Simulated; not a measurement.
# Sn: single-point calculation

Sn (1 atom in the cell), computed with DFT, PBE, plane waves, PAW, no spin polarisation.

The structure derives from an entry of the Crystallography Open Database. Some settings of this run were made unusual or wrong on purpose.

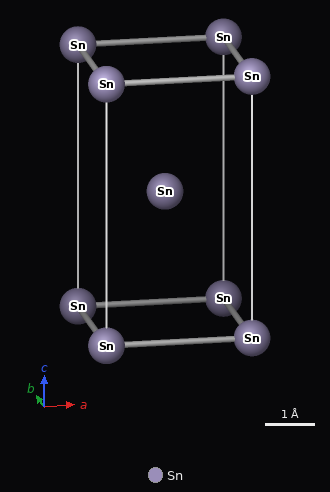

Fig. 1: The structure as given in the input (ball-and-stick view of the cell 2 times as large as that of the calculation, set on its symmetry axes, seen slightly off an axis). Near neighbours in the crystal (not all of them lie inside the picture): Sn has 4 Sn at 3.09 Å.

### The input
```yaml
crystal:
  lattice:
    - [-1.5430275, 1.5430275, 2.8281805]
    - [1.5430275, -1.5430275, 2.8281805]
    - [1.5430275, 1.5430275, -2.8281805]
  atoms:
    - { symbol: Sn, position: [0.0, 0.0, 0.0] }
basis:
  ecutwfc: 420
  ecutrho_ratio: 1
kpoints:
  mp_grid: { grid: [20, 20, 20] }
hamiltonian:
  xc: pbe
scf:
  occupations: { method: gaussian, width: 0.15 }
  max_iter: 75
output:
  forces: true
  eigenvalues: true
  stress: true
```

Launched with:
```bash
dft run input.yaml --threads 1 --pin off --max-ram 2560MiB --backend cpu --events-out ev --progress --plain --runs-dir out
```

### What the program printed
```
Warning: basis.ecutrho_ratio = 1 (ecutrho = 420 eV) is below the records' recommended 1680 eV
settings of this run that can trade accuracy for cost: basis.ecutrho_ratio < 4. Do not mix this run's numbers with those of runs without the same settings; the input reference describes each key
Engine: dft, x86_64-unknown-linux-gnu
Pseudopotentials: kind: paw
Pseudopotential: Sn, paw, valence charge 14, recommended cutoff 420 eV (normal), Sn.paw
Functional definition: PBE
  parameter kappa = 0.804
  parameter beta = 0.06672455060314922
  exchange = pbe_x(kappa = kappa, mu = beta*pi^2/3)
  correlation = pbe_c(beta = beta)
Crystal: 1 atoms, lattice volume = 26.935 Å³
Basis set: ecut = 420 eV, 509 PW (Γ), exchange–correlation on 36×36×36 points (8 copies of the dense FFT grid, shifted against one another)
Bands: 11, of which v1, the nominal top of the filled ones, is band 7 counted from 1 (6 counted from 0)
Symmetry: 16 space group operations
Space group: I4/mmm (ITA 139), of the structure as read, at distance tolerance 3.0e-5 Å
k-points: 641 of 8000
Non-local potential: Sn, projectors of the file, l = 0: 2, l = 1: 2, l = 2: 2, l = 3: 2
PAW form: soft (Blöchl's): semilocal exchange-correlation on the pseudo side does not see the compensation charge
PAW one-centre angular grid: Sn, 590 points (default); XC on 64 Gauss nodes
Initial density: superposition of atomic densities (neutral atoms: chi_scale 0, normalization atom), corrected by the library's trained network
Initial wavefunctions: pseudopotential atomic-orbital guess
Functional: x = pbe(κ = 0.804, μ = 0.2195149727645171), c = pbe(β = 0.06672455060314922)
SCF iter   1: F=—  HF=-6024.135779 eV  |F-HF|=—  |Δ(HF+E_count)|=         —  Δρ=1.06e-3  dr2=2.65e-4  ethr=1.77e-3  ⟨swp⟩=5.0  Hψ=41272  notcnv=0
preconditioner: auto → Kerker (q_TF=auto, 2.446 Å⁻¹)  [metal: Δε(μ)=0.008 eV  Ē_g=23.270 eV  σ=0.150 eV  W_gap=0.03  n_scr=10 (ndim 8)  ℏωp=26.8 eV  f_vac=0.000  D(μ)=0.56/eV (n_scr^D=0)]
SCF iter   2: F=—  HF=-6024.135404 eV  |F-HF|=—  |Δ(HF+E_count)|=   3.75e-4  Δρ=7.74e-4  dr2=1.22e-4  ethr=1.90e-6  ⟨swp⟩=2.0  Hψ=15903  notcnv=0
SCF iter   3: F=—  HF=-6024.135406 eV  |F-HF|=—  |Δ(HF+E_count)|=   2.63e-6  Δρ=3.08e-4  dr2=2.55e-5  ethr=8.75e-7  ⟨swp⟩=2.1  Hψ=11433  notcnv=0
SCF iter   4: F=—  HF=-6024.135418 eV  |F-HF|=—  |Δ(HF+E_count)|=   1.22e-5  Δρ=1.36e-4  dr2=2.81e-6  ethr=1.82e-7  ⟨swp⟩=2.9  Hψ=11125  notcnv=0
SCF iter   5: F=—  HF=-6024.135416 eV  |F-HF|=—  |Δ(HF+E_count)|=   2.20e-6  Δρ=2.45e-5  dr2=1.02e-7  ethr=2.00e-8  ⟨swp⟩=2.0  Hψ=11082  notcnv=0
SCF iter   6: F=-6024.135416 eV  HF=-6024.135416 eV  |F-HF|=1.17e-9  |Δ(HF+E_count)|=   6.49e-8  Δρ=2.58e-6  dr2=1.29e-9  ethr=7.14e-10  ⟨swp⟩=5.7  Hψ=31887  notcnv=0
SCF 1 converged in 6 iterations: F = -6024.135416 eV  dr2 = 1.29e-9
  greatest PAW one-centre occupation: 0.992 electrons in one spin orbital (limit 2), on the Sn atom at site 0 (counted from 0), in its partial waves of l = 2
```

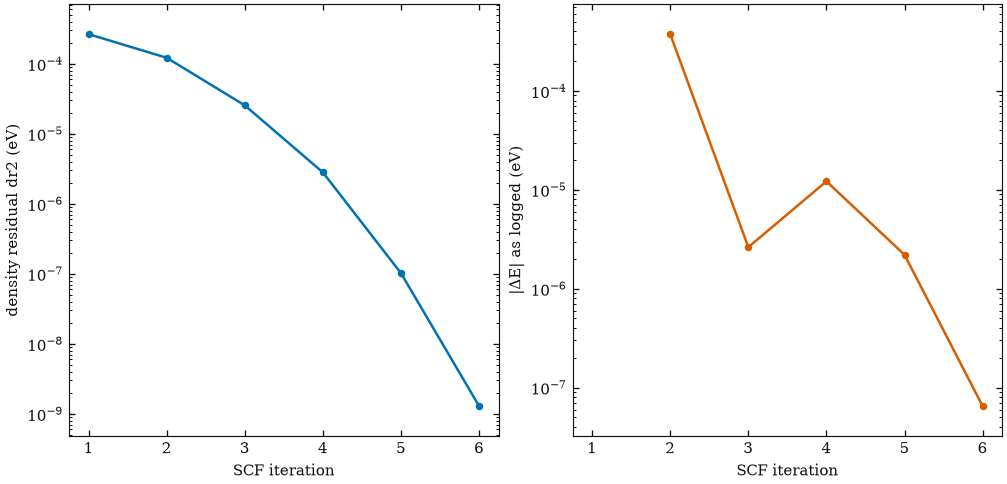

Fig. 2: Convergence of the self-consistent field: density residual dr2 and size of the energy change against the SCF iteration. The residual falls at every step.

```
SCF converged after 6 iterations
Free energy (F): -6024.135416 eV
Harris-Foulkes:  -6024.135416 eV  (|F-HF|=1.17e-9)
Internal energy: -6024.129101 eV  (E = F + TS)
E sigma→0 (E₀):  -6024.132259 eV
Entropy (-TS):   -0.006315 eV (-6.315 meV/atom)
Fermi energy:    11.046694 eV
--- Per-component energies (eV) ---
  E_band       = -79.459514
  E_kinetic    = 186.521203
  E_local      = -825.465184  (includes V_loc(G=0)·N_el)
  E_nonlocal   = -32.692968
  E_hartree    = 520.940129
  E_xc         = -383.062532
  E_vxc        = -96.568251  (∫ρ·V_xc dr)
  E_paw        = -4134.968017  (= ΣΔE_a)
  E_vpaw       = -353.122001  (= ΣTr[D̂ρ^β])
  E_aug_tail   = -0.011342  (compensation charges beyond the density's cutoff)
  E_ewald      = -1355.390388
  E_smearing   = -0.006315  (= −TS)
  E_closure    = 0.000000  (closes the sum)
  Σ components = -6024.135416   (vs F -6024.135416, Δ=0.00e0)
--- Forces (eV/Å), atoms counted from 1 ---
  atom   1  Sn     0.00000000     0.00000000     0.00000000
  max |Σ_I F_I| component: 3.88e-26 eV/Å
--- Stress (GPa, compression-positive) ---
        3.676340       0.000000       0.000000
        0.000000       3.676340      -0.000000
        0.000000       0.000000      -0.570587
  P = ⅓ Tr σ = 2.2607 GPa (22.607 kbar)
--- Band table (eV; the first three rows and the last of 641) ---
  k-point 0: bands = ["-10.7202", "-10.6010", "-10.4925", "-10.4925", "-10.3883", "-0.1990", "17.4375", "19.0197", "19.0197", "22.1736", "22.3549"]
  k-point 1: bands = ["-10.7097", "-10.5966", "-10.4957", "-10.4923", "-10.3928", "-0.1166", "17.3656", "18.4355", "18.6732", "21.6569", "22.0924"]
  k-point 2: bands = ["-10.6789", "-10.5837", "-10.5050", "-10.4918", "-10.4059", "0.1308", "17.1081", "17.2873", "17.8624", "20.6195", "21.4612"]
  k-point 640: bands = ["-10.7543", "-10.6210", "-10.4082", "-10.4082", "-10.3713", "3.6015", "6.3187", "15.6001", "15.6001", "18.8994", "19.4094"]
settings of this run that can trade accuracy for cost: basis.ecutrho_ratio < 4. Do not mix this run's numbers with those of runs without the same settings; the input reference describes each key
```

### Outcome

- outcome: converged
- space group (tolerance 0.01 Å): I4/mmm (139)
- electrons treated: 14
- free energy: −6024.1354 eV
- Fermi energy: 11.047 eV
- gap on the k-point mesh: none (metallic)
- pressure: 2.26 GPa
- largest force (length of the vector): under 0.001 eV/Å
- hardware: 1 thread of Intel Xeon @ 2.50GHz (Skylake/Cascade Lake), 192 GiB of memory available, shared host
- wall time: 18 s
- peak memory: 0.56 GiB

### Diagnosis

The input was spoiled on purpose: a density cutoff below the usual four times the waves' (`basis.ecutrho_ratio`). The density grid cannot represent the products of the waves. The program still converged; that alone doesn't make its numbers results for the intended system. The program warns: the cutoff is below the recommended one.
